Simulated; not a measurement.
# K2NaBP2: molecular dynamics (part 3 of 5)

K2NaBP2 (C2/m, 12 atoms in the cell); DFT, PBE, plane waves, PAW, no spin polarisation; cutoff 420 eV, 3×3×2 k-mesh, Fermi–Dirac smearing of 0.1 eV. The structure derives from an entry of the Crystallography Open Database.

Geometry of the input (Å; fractional positions):
```
-0.0000  4.9615  -0.0000
6.2284  -2.4807  0.0000
-0.0632  2.4807  -10.2850
B  0.5000  -0.0000  -0.0000
Na 0.2971  0.4606  0.8664
Na 0.7029  0.5394  0.1336
P  0.4668  0.3078  0.3741
P  0.5332  0.6922  0.6259
K  0.0173  0.8547  0.8201
K  0.9827  0.1453  0.1799
B  0.5000  0.5000  0.5000
P  0.3359  0.7602  0.0884
P  0.6641  0.2398  0.9116
K  0.1772  0.7629  0.4084
K  0.8228  0.2371  0.5916
```

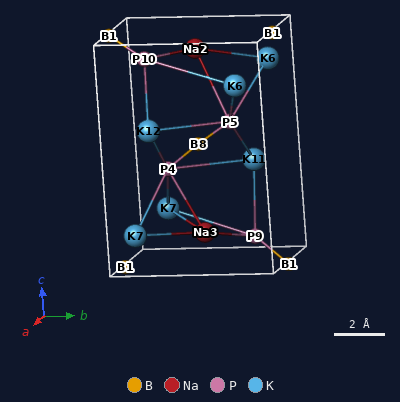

Figure 1. The geometry at step 24 of the log (ball-and-stick view of the cell of the calculation, seen slightly off an axis; atoms are numbered from 1 in the order of the input).

**Trajectory as extended XYZ, continued**
```
12
Lattice="-0.0000 4.9615 -0.0000 6.2284 -2.4807 0.0000 -0.0632 2.4807 -10.2850" Properties=species:S:1:pos:R:3:forces:R:3 step=14 time_fs=28.0 energy=-12462.97586 temperature=288.5
B    -0.1164    2.3193    0.1809    0.6188   0.6766  -0.4195
Na    2.7538    2.3578   -9.0617    0.2104   0.3415   0.2994
Na    3.3038    2.3865   -1.4271    0.0373   0.1695   0.0359
P     1.7565    2.4868   -3.9447    0.8676   0.0038  -0.3988
P     4.4241    2.6912   -6.4351   -1.2496  -0.5997   0.8704
K     5.2218   -0.0950   -8.3621    0.0857   0.2471  -0.1064
K     1.0119    4.9935   -1.8310   -0.2350  -0.1494  -0.0417
B     3.0847    2.5520   -5.1887    0.3438   0.0582  -0.1216
P     4.7369   -0.0544   -0.9589   -0.0160  -0.2925   0.3472
P     1.3780    4.9658   -9.2104   -0.5631  -0.5678  -0.7373
K     4.7093    0.0324   -4.1632    0.0481   0.1056  -0.1266
K     1.5940    4.9825   -6.2014   -0.1479   0.0070   0.3990
12
Lattice="-0.0000 4.9615 -0.0000 6.2284 -2.4807 0.0000 -0.0632 2.4807 -10.2850" Properties=species:S:1:pos:R:3:forces:R:3 step=15 time_fs=30.0 energy=-12462.95610 temperature=292.0
B    -0.1220    2.3261    0.1927    0.6316   0.6140  -0.4572
Na    2.7525    2.3542   -9.0715    0.2106   0.3354   0.3179
Na    3.3008    2.3839   -1.4378    0.0535   0.1698   0.0460
P     1.7525    2.4801   -3.9536    0.8038   0.0186  -0.3345
P     4.4289    2.7035   -6.4290   -1.2925  -0.6269   0.8609
K     5.2210   -0.0941   -8.3628    0.0857   0.2587  -0.1043
K     1.0219    4.9967   -1.8272   -0.2540  -0.1530  -0.0463
B     3.0776    2.5550   -5.1943    0.4603   0.0676  -0.1544
P     4.7416   -0.0581   -0.9549   -0.1068  -0.2658   0.2892
P     1.3745    4.9582   -9.2089   -0.4827  -0.5279  -0.6953
K     4.7094    0.0365   -4.1596    0.0468   0.1093  -0.1326
K     1.6019    4.9869   -6.2074   -0.1565   0.0004   0.4107
12
Lattice="-0.0000 4.9615 -0.0000 6.2284 -2.4807 0.0000 -0.0632 2.4807 -10.2850" Properties=species:S:1:pos:R:3:forces:R:3 step=16 time_fs=32.0 energy=-12462.94219 temperature=263.5
B    -0.1257    2.3324    0.2037    0.6024   0.5574  -0.5128
Na    2.7506    2.3529   -9.0812    0.2107   0.3214   0.3351
Na    3.2978    2.3796   -1.4483    0.0680   0.1758   0.0530
P     1.7501    2.4730   -3.9637    0.7421   0.0358  -0.2738
P     4.4318    2.7138   -6.4208   -1.2612  -0.6366   0.7771
K     5.2206   -0.0926   -8.3647    0.0822   0.2630  -0.0961
K     1.0296    5.0003   -1.8227   -0.2700  -0.1588  -0.0568
B     3.0723    2.5582   -5.2022    0.5014   0.0649  -0.1169
P     4.7459   -0.0609   -0.9511   -0.1706  -0.2456   0.2500
P     1.3711    4.9497   -9.2067   -0.3866  -0.4833  -0.6502
K     4.7091    0.0397   -4.1565    0.0464   0.1142  -0.1353
K     1.6095    4.9923   -6.2135   -0.1648  -0.0080   0.4267
12
Lattice="-0.0000 4.9615 -0.0000 6.2284 -2.4807 0.0000 -0.0632 2.4807 -10.2850" Properties=species:S:1:pos:R:3:forces:R:3 step=17 time_fs=34.0 energy=-12462.93392 temperature=256.8
B    -0.1272    2.3393    0.2121    0.5503   0.5012  -0.5673
Na    2.7496    2.3531   -9.0923    0.2075   0.3012   0.3533
Na    3.2948    2.3752   -1.4578    0.0802   0.1853   0.0554
P     1.7473    2.4664   -3.9745    0.6917   0.0546  -0.2199
P     4.4317    2.7219   -6.4107   -1.1569  -0.6277   0.6277
K     5.2210   -0.0915   -8.3670    0.0769   0.2641  -0.0844
K     1.0365    5.0036   -1.8188   -0.2847  -0.1641  -0.0707
B     3.0679    2.5621   -5.2114    0.4607   0.0480  -0.0135
P     4.7505   -0.0617   -0.9477   -0.2224  -0.2295   0.2157
P     1.3678    4.9408   -9.2040   -0.2786  -0.4354  -0.6042
K     4.7080    0.0421   -4.1534    0.0456   0.1205  -0.1370
K     1.6143    4.9992   -6.2192   -0.1704  -0.0181   0.4449
12
Lattice="-0.0000 4.9615 -0.0000 6.2284 -2.4807 0.0000 -0.0632 2.4807 -10.2850" Properties=species:S:1:pos:R:3:forces:R:3 step=18 time_fs=36.0 energy=-12462.92606 temperature=317.8
B    -0.1250    2.3454    0.2176    0.4266   0.4507  -0.6461
Na    2.7516    2.3537   -9.1062    0.1964   0.2769   0.3772
Na    3.2917    2.3709   -1.4651    0.0914   0.1961   0.0508
P     1.7429    2.4600   -3.9862    0.6709   0.0768  -0.1892
P     4.4314    2.7293   -6.3981   -0.9978  -0.6061   0.4255
K     5.2209   -0.0896   -8.3686    0.0730   0.2603  -0.0731
K     1.0442    5.0062   -1.8154   -0.3006  -0.1687  -0.0885
B     3.0642    2.5671   -5.2222    0.3384   0.0175   0.1607
P     4.7537   -0.0610   -0.9435   -0.2428  -0.2182   0.1909
P     1.3645    4.9308   -9.2025   -0.1255  -0.3841  -0.5357
K     4.7061    0.0444   -4.1500    0.0441   0.1284  -0.1355
K     1.6167    5.0072   -6.2248   -0.1740  -0.0294   0.4628
12
Lattice="-0.0000 4.9615 -0.0000 6.2284 -2.4807 0.0000 -0.0632 2.4807 -10.2850" Properties=species:S:1:pos:R:3:forces:R:3 step=19 time_fs=38.0 energy=-12462.91770 temperature=306.7
B    -0.1210    2.3510    0.2213    0.2843   0.3993  -0.7193
Na    2.7565    2.3537   -9.1207    0.1757   0.2500   0.4059
Na    3.2893    2.3658   -1.4707    0.1002   0.2073   0.0434
P     1.7391    2.4540   -3.9991    0.6283   0.0931  -0.1305
P     4.4296    2.7356   -6.3836   -0.7880  -0.5800   0.1892
K     5.2203   -0.0885   -8.3698    0.0708   0.2554  -0.0613
K     1.0516    5.0084   -1.8134   -0.3154  -0.1730  -0.1053
B     3.0613    2.5700   -5.2321    0.1891  -0.0049   0.3423
P     4.7559   -0.0609   -0.9367   -0.2637  -0.2059   0.1468
P     1.3616    4.9194   -9.2017    0.0531  -0.3314  -0.4530
K     4.7048    0.0454   -4.1454    0.0415   0.1360  -0.1336
K     1.6179    5.0160   -6.2295   -0.1759  -0.0458   0.4754
12
Lattice="-0.0000 4.9615 -0.0000 6.2284 -2.4807 0.0000 -0.0632 2.4807 -10.2850" Properties=species:S:1:pos:R:3:forces:R:3 step=20 time_fs=40.0 energy=-12462.90781 temperature=313.6
B    -0.1152    2.3572    0.2248    0.0914   0.3454  -0.8194
Na    2.7633    2.3527   -9.1339    0.1500   0.2246   0.4389
Na    3.2874    2.3607   -1.4749    0.1085   0.2187   0.0353
P     1.7362    2.4498   -4.0135    0.5184   0.0987   0.0038
P     4.4260    2.7404   -6.3695   -0.5770  -0.5543  -0.0275
K     5.2199   -0.0889   -8.3709    0.0677   0.2525  -0.0486
K     1.0590    5.0126   -1.8124   -0.3305  -0.1786  -0.1195
B     3.0584    2.5715   -5.2370    0.1031  -0.0131   0.4308
P     4.7556   -0.0614   -0.9277   -0.2508  -0.1918   0.1118
P     1.3595    4.9079   -9.2019    0.2526  -0.2816  -0.3577
K     4.7035    0.0444   -4.1405    0.0401   0.1446  -0.1320
K     1.6166    5.0250   -6.2338   -0.1736  -0.0652   0.4840
12
Lattice="-0.0000 4.9615 -0.0000 6.2284 -2.4807 0.0000 -0.0632 2.4807 -10.2850" Properties=species:S:1:pos:R:3:forces:R:3 step=21 time_fs=42.0 energy=-12462.89616 temperature=347.3
B    -0.1061    2.3647    0.2253   -0.1630   0.2930  -0.9412
Na    2.7732    2.3526   -9.1462    0.1168   0.1986   0.4773
Na    3.2863    2.3554   -1.4779    0.1161   0.2327   0.0250
P     1.7325    2.4475   -4.0285    0.3777   0.0978   0.1711
P     4.4213    2.7434   -6.3555   -0.3623  -0.5239  -0.2383
K     5.2202   -0.0886   -8.3728    0.0641   0.2468  -0.0340
K     1.0664    5.0185   -1.8113   -0.3454  -0.1859  -0.1337
B     3.0551    2.5726   -5.2393    0.0446  -0.0162   0.4749
P     4.7533   -0.0616   -0.9171   -0.2061  -0.1779   0.0779
P     1.3589    4.8974   -9.2047    0.4868  -0.2339  -0.2409
K     4.7009    0.0436   -4.1376    0.0414   0.1529  -0.1253
K     1.6143    5.0339   -6.2385   -0.1707  -0.0840   0.4872
12
Lattice="-0.0000 4.9615 -0.0000 6.2284 -2.4807 0.0000 -0.0632 2.4807 -10.2850" Properties=species:S:1:pos:R:3:forces:R:3 step=22 time_fs=44.0 energy=-12462.88516 temperature=392.2
B    -0.0946    2.3745    0.2190   -0.3257   0.2357  -0.9753
Na    2.7856    2.3518   -9.1581    0.0736   0.1738   0.5238
Na    3.2849    2.3495   -1.4804    0.1224   0.2484   0.0164
P     1.7280    2.4489   -4.0426    0.2006   0.0864   0.3664
P     4.4159    2.7452   -6.3419   -0.1852  -0.4964  -0.4125
K     5.2205   -0.0872   -8.3757    0.0631   0.2393  -0.0189
K     1.0735    5.0247   -1.8112   -0.3590  -0.1922  -0.1458
B     3.0488    2.5735   -5.2400    0.0657  -0.0044   0.4546
P     4.7498   -0.0618   -0.9042   -0.1833  -0.1582  -0.0079
P     1.3614    4.8859   -9.2086    0.6560  -0.1893  -0.1639
K     4.6980    0.0441   -4.1352    0.0430   0.1578  -0.1196
K     1.6139    5.0431   -6.2430   -0.1712  -0.1009   0.4827
12
Lattice="-0.0000 4.9615 -0.0000 6.2284 -2.4807 0.0000 -0.0632 2.4807 -10.2850" Properties=species:S:1:pos:R:3:forces:R:3 step=23 time_fs=46.0 energy=-12462.87065 temperature=378.6
B    -0.0821    2.3849    0.2089   -0.3784   0.1790  -0.9247
Na    2.7986    2.3492   -9.1695    0.0224   0.1545   0.5781
Na    3.2829    2.3425   -1.4843    0.1289   0.2653   0.0137
P     1.7232    2.4523   -4.0555   -0.0228   0.0680   0.5967
P     4.4120    2.7471   -6.3291   -0.0977  -0.4831  -0.5053
K     5.2185   -0.0868   -8.3785    0.0666   0.2365  -0.0081
K     1.0794    5.0309   -1.8119   -0.3717  -0.1986  -0.1540
B     3.0404    2.5749   -5.2381    0.2220   0.0215   0.3244
P     4.7455   -0.0627   -0.8891   -0.1764  -0.1363  -0.1329
P     1.3665    4.8747   -9.2117    0.7350  -0.1535  -0.1442
K     4.6948    0.0452   -4.1319    0.0453   0.1614  -0.1180
K     1.6143    5.0518   -6.2468   -0.1732  -0.1146   0.4742
12
Lattice="-0.0000 4.9615 -0.0000 6.2284 -2.4807 0.0000 -0.0632 2.4807 -10.2850" Properties=species:S:1:pos:R:3:forces:R:3 step=24 time_fs=48.0 energy=-12462.85385 temperature=350.3
B    -0.0706    2.3934    0.1958   -0.3109   0.1333  -0.7951
Na    2.8133    2.3469   -9.1797   -0.0396   0.1399   0.6361
Na    3.2795    2.3362   -1.4895    0.1346   0.2787   0.0145
P     1.7186    2.4539   -4.0663   -0.2237   0.0551   0.8020
P     4.4089    2.7500   -6.3163   -0.0081  -0.4698  -0.5891
K     5.2145   -0.0873   -8.3804    0.0760   0.2363  -0.0031
K     1.0832    5.0359   -1.8126   -0.3804  -0.2060  -0.1596
B     3.0349    2.5782   -5.2335    0.3480   0.0305   0.2058
P     4.7407   -0.0646   -0.8736   -0.1897  -0.1161  -0.2838
P     1.3741    4.8664   -9.2157    0.7195  -0.1272  -0.1794
K     4.6922    0.0454   -4.1272    0.0479   0.1685  -0.1173
K     1.6143    5.0587   -6.2513   -0.1734  -0.1233   0.4691
12
Lattice="-0.0000 4.9615 -0.0000 6.2284 -2.4807 0.0000 -0.0632 2.4807 -10.2850" Properties=species:S:1:pos:R:3:forces:R:3 step=25 time_fs=50.0 energy=-12462.83704 temperature=381.9
B    -0.0591    2.4017    0.1801   -0.1906   0.0871  -0.6302
Na    2.8296    2.3465   -9.1883   -0.1121   0.1230   0.6938
Na    3.2763    2.3328   -1.4968    0.1382   0.2833   0.0167
P     1.7123    2.4544   -4.0751   -0.3167   0.0565   0.9128
P     4.4058    2.7539   -6.3032    0.1504  -0.4485  -0.7169
K     5.2099   -0.0887   -8.3813    0.0902   0.2392  -0.0050
K     1.0859    5.0402   -1.8147   -0.3848  -0.2125  -0.1625
B     3.0345    2.5846   -5.2277    0.2952   0.0046   0.2154
P     4.7356   -0.0673   -0.8585   -0.2038  -0.0921  -0.4402
P     1.3828    4.8588   -9.2205    0.6577  -0.0976  -0.2385
K     4.6909    0.0435   -4.1228    0.0498   0.1839  -0.1105
K     1.6151    5.0651   -6.2555   -0.1734  -0.1271   0.4651
12
Lattice="-0.0000 4.9615 -0.0000 6.2284 -2.4807 0.0000 -0.0632 2.4807 -10.2850" Properties=species:S:1:pos:R:3:forces:R:3 step=26 time_fs=52.0 energy=-12462.81559 temperature=426.9
B    -0.0463    2.4101    0.1635   -0.1258   0.0382  -0.4989
Na    2.8468    2.3486   -9.1945   -0.1925   0.0973   0.7505
Na    3.2754    2.3309   -1.5074    0.1388   0.2862   0.0195
P     1.7044    2.4542   -4.0834   -0.2588   0.0770   0.8956
P     4.4028    2.7570   -6.2897    0.4486  -0.4079  -0.9494
K     5.2067   -0.0909   -8.3829    0.1051   0.2427  -0.0100
K     1.0894    5.0461   -1.8177   -0.3868  -0.2208  -0.1655
B     3.0404    2.5922   -5.2246   -0.0486  -0.0581   0.4493
P     4.7295   -0.0702   -0.8435   -0.1730  -0.0667  -0.5699
P     1.3917    4.8495   -9.2261    0.6147  -0.0580  -0.2795
K     4.6894    0.0413   -4.1187    0.0534   0.2014  -0.0977
K     1.6166    5.0718   -6.2577   -0.1751  -0.1313   0.4560
12
Lattice="-0.0000 4.9615 -0.0000 6.2284 -2.4807 0.0000 -0.0632 2.4807 -10.2850" Properties=species:S:1:pos:R:3:forces:R:3 step=27 time_fs=54.0 energy=-12462.78788 temperature=379.9
B    -0.0319    2.4170    0.1456   -0.1472  -0.0038  -0.4165
Na    2.8632    2.3535   -9.1978   -0.2710   0.0637   0.8038
Na    3.2756    2.3308   -1.5188    0.1388   0.2868   0.0234
P     1.6971    2.4527   -4.0914   -0.1619   0.1036   0.8447
P     4.4013    2.7579   -6.2766    0.7892  -0.3598  -1.2115
K     5.2044   -0.0924   -8.3839    0.1187   0.2425  -0.0161
K     1.0926    5.0522   -1.8214   -0.3867  -0.2297  -0.1682
B     3.0488    2.5980   -5.2221   -0.4767  -0.1257   0.7432
P     4.7224   -0.0723   -0.8295   -0.0910  -0.0434  -0.6627
P     1.3999    4.8382   -9.2330    0.6064  -0.0118  -0.2941
K     4.6871    0.0391   -4.1129    0.0591   0.2152  -0.0880
K     1.6193    5.0775   -6.2591   -0.1777  -0.1375   0.4420
12
Lattice="-0.0000 4.9615 -0.0000 6.2284 -2.4807 0.0000 -0.0632 2.4807 -10.2850" Properties=species:S:1:pos:R:3:forces:R:3 step=28 time_fs=56.0 energy=-12462.76690 temperature=381.1
B    -0.0165    2.4216    0.1239   -0.2018  -0.0362  -0.3413
Na    2.8788    2.3603   -9.1982   -0.3417   0.0290   0.8522
Na    3.2769    2.3320   -1.5280    0.1392   0.2830   0.0293
P     1.6911    2.4509   -4.0966   -0.1394   0.1221   0.8530
P     4.4017    2.7592   -6.2653    0.9561  -0.3370  -1.3348
K     5.2023   -0.0927   -8.3828    0.1328   0.2419  -0.0262
K     1.0948    5.0587   -1.8257   -0.3844  -0.2407  -0.1672
B     3.0547    2.6026   -5.2136   -0.6628  -0.1641   0.8357
P     4.7155   -0.0758   -0.8180    0.0008  -0.0212  -0.7427
P     1.4068    4.8269   -9.2415    0.6132   0.0356  -0.2963
K     4.6844    0.0355   -4.1063    0.0671   0.2313  -0.0821
K     1.6227    5.0825   -6.2597   -0.1792  -0.1436   0.4203
12
Lattice="-0.0000 4.9615 -0.0000 6.2284 -2.4807 0.0000 -0.0632 2.4807 -10.2850" Properties=species:S:1:pos:R:3:forces:R:3 step=29 time_fs=58.0 energy=-12462.75574 temperature=363.8
B    -0.0032    2.4254    0.0965   -0.1362  -0.0632  -0.1781
Na    2.8952    2.3668   -9.1953   -0.4075   0.0015   0.8959
Na    3.2789    2.3339   -1.5348    0.1365   0.2783   0.0361
P     1.6856    2.4497   -4.0998   -0.1678   0.1374   0.8973
P     4.4033    2.7621   -6.2567    0.9519  -0.3363  -1.3232
K     5.2016   -0.0918   -8.3797    0.1487   0.2428  -0.0404
K     1.0955    5.0664   -1.8288   -0.3779  -0.2548  -0.1644
B     3.0569    2.6099   -5.2021   -0.6303  -0.1902   0.7589
P     4.7088   -0.0793   -0.8087    0.0357  -0.0029  -0.8515
P     1.4129    4.8173   -9.2514    0.5514   0.0808  -0.3448
K     4.6819    0.0306   -4.0989    0.0745   0.2522  -0.0809
K     1.6256    5.0874   -6.2607   -0.1791  -0.1457   0.3950
12
Lattice="-0.0000 4.9615 -0.0000 6.2284 -2.4807 0.0000 -0.0632 2.4807 -10.2850" Properties=species:S:1:pos:R:3:forces:R:3 step=31 time_fs=62.0 energy=-12462.75345 temperature=429.4
B     0.0231    2.4371    0.0324    0.0775  -0.1353   0.2244
Na    2.9245    2.3801   -9.1792   -0.4963  -0.0483   0.9445
Na    3.2863    2.3354   -1.5490    0.1239   0.2748   0.0539
P     1.6712    2.4498   -4.0990   -0.2260   0.1593   0.9753
P     4.4069    2.7705   -6.2459    0.6304  -0.3731  -1.0447
K     5.2031   -0.0892   -8.3750    0.1776   0.2487  -0.0717
K     1.0934    5.0813   -1.8339   -0.3550  -0.2856  -0.1543
B     3.0556    2.6268   -5.1708   -0.2485  -0.2196   0.3476
P     4.6953   -0.0846   -0.7972    0.1145   0.0285  -1.0046
P     1.4274    4.7989   -9.2736    0.2970   0.1874  -0.5254
K     4.6802    0.0205   -4.0869    0.0843   0.2991  -0.0805
K     1.6319    5.0931   -6.2601   -0.1793  -0.1358   0.3355
12
Lattice="-0.0000 4.9615 -0.0000 6.2284 -2.4807 0.0000 -0.0632 2.4807 -10.2850" Properties=species:S:1:pos:R:3:forces:R:3 step=32 time_fs=64.0 energy=-12462.75029 temperature=434.4
B     0.0394    2.4432    0.0018   -0.0049  -0.1754   0.3188
Na    2.9368    2.3885   -9.1683   -0.5225  -0.0767   0.9590
Na    3.2875    2.3350   -1.5567    0.1271   0.2737   0.0658
P     1.6633    2.4542   -4.0960   -0.2754   0.1622   1.0140
P     4.4100    2.7744   -6.2426    0.3620  -0.4007  -0.8172
K     5.2040   -0.0892   -8.3738    0.1883   0.2555  -0.0901
K     1.0913    5.0884   -1.8366   -0.3450  -0.3016  -0.1486
B     3.0516    2.6381   -5.1538    0.0684  -0.2338   0.0491
P     4.6877   -0.0890   -0.7918    0.2619   0.0481  -1.0107
P     1.4362    4.7894   -9.2880    0.2321   0.2449  -0.5607
K     4.6797    0.0159   -4.0819    0.0885   0.3234  -0.0777
K     1.6345    5.0936   -6.2577   -0.1804  -0.1197   0.2983
12
Lattice="-0.0000 4.9615 -0.0000 6.2284 -2.4807 0.0000 -0.0632 2.4807 -10.2850" Properties=species:S:1:pos:R:3:forces:R:3 step=33 time_fs=66.0 energy=-12462.73578 temperature=467.3
B     0.0589    2.4486   -0.0270   -0.2497  -0.2146   0.3350
Na    2.9490    2.3942   -9.1565   -0.5498  -0.0986   0.9779
Na    3.2873    2.3354   -1.5643    0.1363   0.2699   0.0760
P     1.6568    2.4627   -4.0920   -0.2805   0.1660   1.0087
P     4.4145    2.7773   -6.2389    0.1566  -0.4176  -0.6423
K     5.2044   -0.0896   -8.3733    0.1979   0.2606  -0.1093
K     1.0898    5.0951   -1.8381   -0.3354  -0.3163  -0.1483
B     3.0500    2.6513   -5.1391    0.2734  -0.2685  -0.1588
P     4.6780   -0.0945   -0.7851    0.5326   0.0739  -0.9725
P     1.4464    4.7798   -9.3028    0.2068   0.2949  -0.5647
K     4.6797    0.0122   -4.0772    0.0936   0.3475  -0.0695
K     1.6371    5.0934   -6.2550   -0.1819  -0.0973   0.2677
12
Lattice="-0.0000 4.9615 -0.0000 6.2284 -2.4807 0.0000 -0.0632 2.4807 -10.2850" Properties=species:S:1:pos:R:3:forces:R:3 step=34 time_fs=68.0 energy=-12462.71287 temperature=447.1
B     0.0767    2.4531   -0.0552   -0.4488  -0.2494   0.3817
Na    2.9635    2.3969   -9.1430   -0.5800  -0.1123   0.9923
Na    3.2860    2.3356   -1.5727    0.1454   0.2673   0.0871
P     1.6508    2.4718   -4.0873   -0.2058   0.1837   0.9411
P     4.4195    2.7792   -6.2345    0.0356  -0.4160  -0.5358
K     5.2055   -0.0893   -8.3740    0.2080   0.2605  -0.1259
K     1.0885    5.1016   -1.8387   -0.3248  -0.3321  -0.1501
B     3.0516    2.6673   -5.1269    0.3121  -0.3362  -0.2398
P     4.6693   -0.0987   -0.7787    0.7717   0.0977  -0.9525
P     1.4560    4.7702   -9.3173    0.1692   0.3384  -0.5772
K     4.6791    0.0088   -4.0711    0.1007   0.3723  -0.0626
K     1.6389    5.0941   -6.2520   -0.1833  -0.0738   0.2415
```

The run behind this (12 atoms in its input) took 5.6 min on 2 threads (processor not recorded). The command was `dft run input.yaml --threads 2 --pin off --max-ram 2560MiB --backend cpu --events-out ev --progress --plain --runs-dir out`. The program was a development build.
